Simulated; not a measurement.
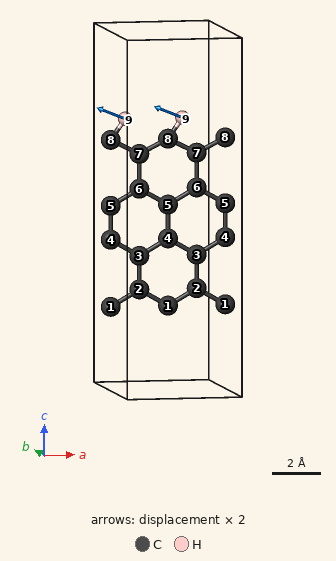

A constrained relaxation of a slab of composition HC₈ (cut from the P6/mmm phase). The starting structure is drawn; blue arrows show the displacements, magnified 2 times.

Style: ball-and-stick. Shown: the 2 repeat of the cell, with the vacuum cut short, slightly off an axis.

Case: H put at a bridge C-C site. The slab is the (1 0 0) face of C with H on it. 4 atoms are held fixed.

Method: DFT PBEsol, scalar-relativistic, plane waves, PAW. Settings: plane-wave cutoff 420 eV; k-point mesh 12 × 4 × 1; occupations gaussian; smearing width 0.1 eV; no spin polarisation; dipole correction; atoms relaxed in a fixed cell; force threshold 0.03 eV/Å; at most 70 steps.

What did the optimiser do to the structure, and how much energy did it gain?

The largest move is that of H9, 0.66 Å. Largest moves by element: H 0.66 Å, C 0.03 Å. The lattice vectors keep their values. Some distances before and after: C6–C7 1.472 → 1.440 Å, C7–C8 1.376 → 1.404 Å, C8–H9 1.073 → 1.096 Å, C5–C6 1.412 → 1.417 Å. Bond angles that change, for instance: C7–C8–H9 81.8° → 118.8°, C7–C8–H9 151.6° → 119.0°, C8–C7–C8 126.6° → 122.2°. Over 4 accepted moves (5 points after the start) the energy falls by 1.360 eV per cell of the calculation. The largest force component left free by the constraints goes from 4.4 to 0.029 eV/Å. 1 step only repeated the SCF at the same geometry.

Limits of the set-up: the periodic images lie only 2.5 Å apart, so the values are limited by the cell's size.

The PBEsol relaxation behind this (9 atoms in its input) needed 2.9 min of wall time on one thread of Intel Xeon Platinum 8488C (Sapphire Rapids), with a peak memory of 0.73 GiB. Launch command: `dft run input.yaml --threads 1 --pin off --max-ram 2560MiB --backend cpu --events-out ev --progress --plain --runs-dir out`. The host was shared, and the program was a development build.
